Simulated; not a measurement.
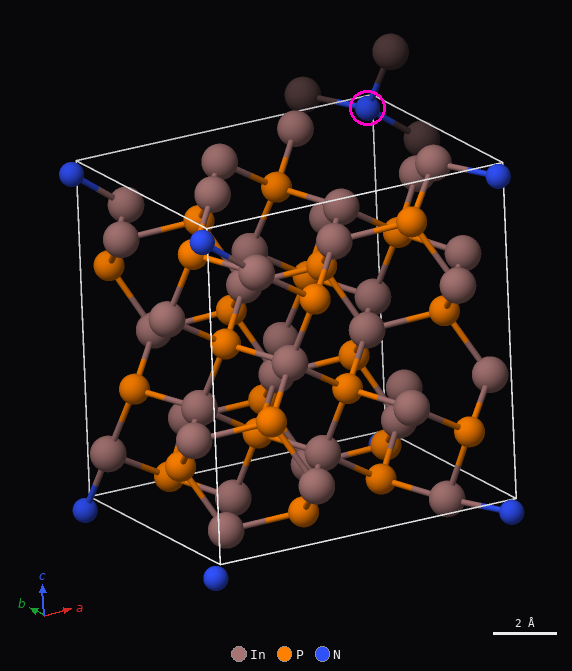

We look at a ball-and-stick model of the crystal slightly off an axis. The simulation cell is drawn as a box. The neighbours of the ringed atom that lie outside the box are added in fainter colours.

The composition is In24P24N.

Q: What are the neighbours of P?

A: Four In in a tetrahedral arrangement at about 2.6 Å.

Q: Give the element and the coordination of the marked atom.

A: It is the only nitrogen atom in the cell, bonded to three In at about 2.4 Å.

Q: In how many dimensions do the bonds extend?

A: The bonds build a three-dimensional framework.

It goes back to a structure listed in the Materials Project, repeated into a supercell with a point defect put in. The atoms were relaxed in a fixed cell with DFT PBE, scalar-relativistic, plane waves, PAW.

Cost: the PBE relaxation behind this (49 atoms in its input) needed 5.4 min of wall time on 4 threads of Intel Xeon at 2.5 GHz (Skylake/Cascade Lake), with a peak memory of 2.2 GiB. The host was shared, and the program was a development build.
